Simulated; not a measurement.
A series of calculations on Ti2Co

Part 1: Vibrations

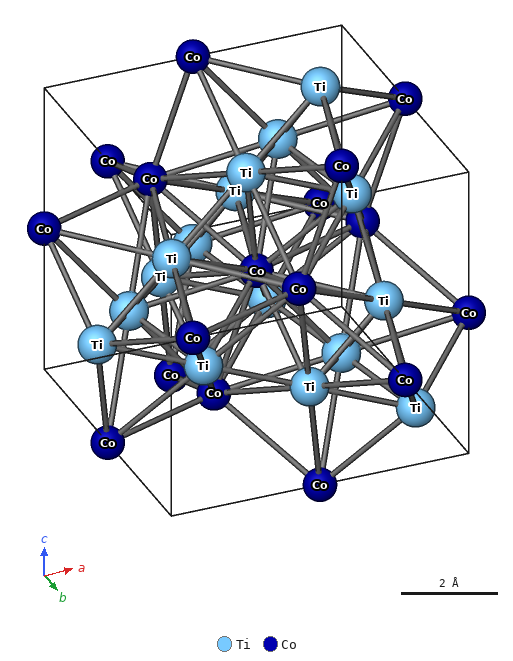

Normal modes of a crystal of Ti2Co relaxed at 15 GPa, space group Fd-3m (No. 227), at the zone centre. Style: ball-and-stick. Shown: the conventional cell (4 times the calculation's cell), from a free direction. Lengths and directions refer to the drawn axes.

All numbers below come from DFT PBEsol, scalar-relativistic, plane waves, PAW.

The input:
```yaml
crystal:
  lattice:
    - [0.0, 3.3720012132, 3.3720012132]
    - [3.3720012132, 0.0, 3.3720012132]
    - [3.3720012132, 3.3720012132, 0.0]
  atoms:
    - { symbol: Ti, position: [0.125, 0.125, 0.125] }
    - { symbol: Ti, position: [0.625, 0.125, 0.125] }
    - { symbol: Ti, position: [0.125, 0.125, 0.625] }
    - { symbol: Ti, position: [0.125, 0.625, 0.125] }
    - { symbol: Co, position: [0.5, 0.5, 0.5], spin: 0.56 }
    - { symbol: Co, position: [0.75, 0.75, 0.75], spin: 0.56 }
basis:
  ecutwfc: 420
kpoints:
  mp_grid: { grid: [10, 10, 10] }
hamiltonian:
  xc: pbesol
scf:
  occupations: { method: gaussian, width: 0.2 }
output:
  eigenvalues: true
  populations: true
magnetization:
  spin_polarized: true
phonons:
  method: dfpt
  eigenvectors: true
```

Run as
```bash
dft run input.yaml --threads 2 --pin off --max-ram 6144MiB --backend cpu --events-out ev --progress --plain --runs-dir out
```

The frequencies depend somewhat on the k-mesh and the smearing.

> Give the spectrum at this point.

The calculation's cell holds 6 atoms, so there are 15 optical modes, in 6 levels. The optical modes span T₂u + E_u + T₂g + 2T₁u + A₂u. Two levels are unstable (imaginary frequency).

```csv
level,symmetry,frequency (cm⁻¹),activity
1,T₂u,152i,silent
2,E_u,90i,silent
3,T₂g,161,Raman-active
4,T₁u,179,infrared-active
5,T₁u,270,infrared-active
6,A₂u,510,silent
```

In this calculation the crystal has no gap, so free carriers would screen its infrared response.

The modes drawn as arrows (one member of each degenerate set):

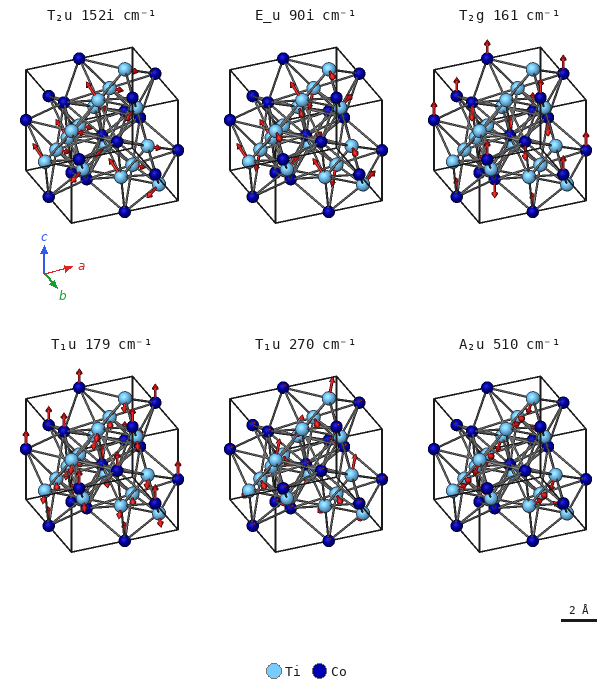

Part 2: One mode

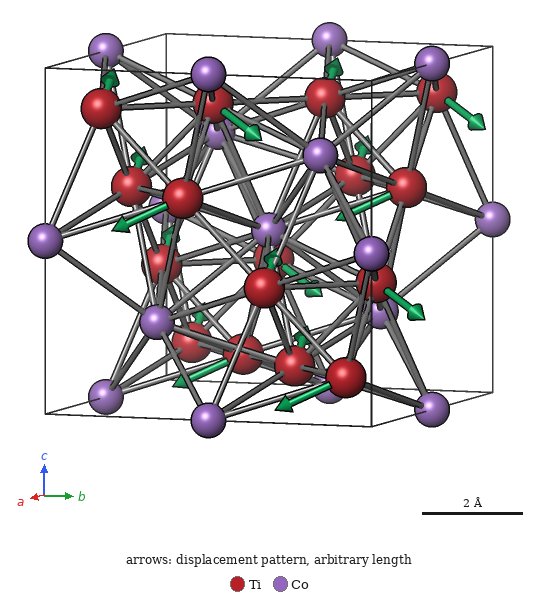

One vibrational mode of solid Ti2Co at the zone centre. The green arrows are the displacements of the atoms (eigenvector over the root of the mass), of arbitrary overall length and sign. Style: ball-and-stick. Shown: the conventional cell (4 times the calculation's cell), slightly off an axis. Lengths and directions refer to the drawn axes.

These are results of DFT PBEsol, scalar-relativistic, plane waves, PAW, not measurements. Set-up: plane-wave cutoff 420 eV; k-point mesh 10 × 10 × 10; occupations gaussian; smearing width 0.2 eV; collinear spin.

The frequencies depend somewhat on the k-mesh and the smearing.

> What mode is this, and where does it lie in the spectrum?

This is the T₂u mode (triply degenerate; one member of the set is drawn) at 17.7i meV, the lowest optical level, silent by symmetry (neither infrared- nor Raman-active). The Co atoms stay at rest; atoms of one kind move against one another, with no net shift of their sublattice. The frequency is imaginary, so the structure is unstable against this distortion. Freezing in the drawn pattern lowers the space group from Fd-3m to Ima2 (No. 46).

Part 3: Softest mode

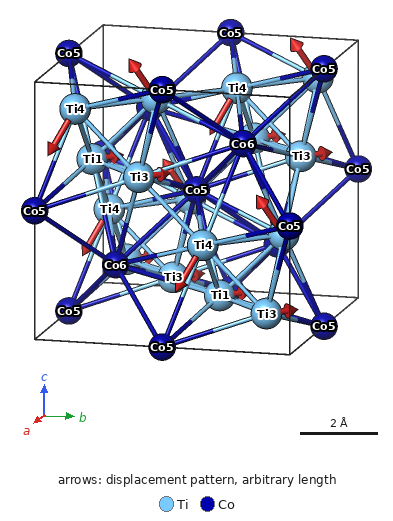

The lowest optical mode of solid Ti$_{2}$Co at 0.98 times its rest volume, space group Fd-3m (No. 227), at the zone centre. The red arrows are the displacements of the atoms (eigenvector over the root of the mass), of arbitrary overall length and sign. The picture is a ball-and-stick view of the conventional cell (4 times the calculation's cell), seen slightly off an axis. Lengths and directions refer to the drawn axes.

Level of theory: DFT PBEsol, scalar-relativistic, plane waves, PAW. Settings: plane-wave cutoff 420 eV; k-point mesh 10 × 10 × 10; occupations gaussian; smearing width 0.2 eV; collinear spin.

The frequencies depend somewhat on the k-mesh and the smearing.

Q: Is the structure stable against all modes at this point?

A: No. This is the T₂u mode (triply degenerate; one member of the set is drawn) at 144i cm⁻¹, the lowest optical level, silent by symmetry (neither infrared- nor Raman-active). The Co atoms stay at rest; atoms of one kind move against one another, with no net shift of their sublattice. The frequency is imaginary, so the structure is unstable against this distortion. Freezing in the drawn pattern lowers the space group from Fd-3m to Ima2 (No. 46). In all, 2 levels are unstable: T₂u 144i cm⁻¹, E_u 104i cm⁻¹.

Time and hardware: of two of the runs behind this (PBEsol phonon), the shorter took 13 min of wall time and the longer 17 min, on 2 threads of Arm Neoverse V2 or Intel Xeon Platinum 8488C (Sapphire Rapids). The hosts were shared, and the program was a development build.
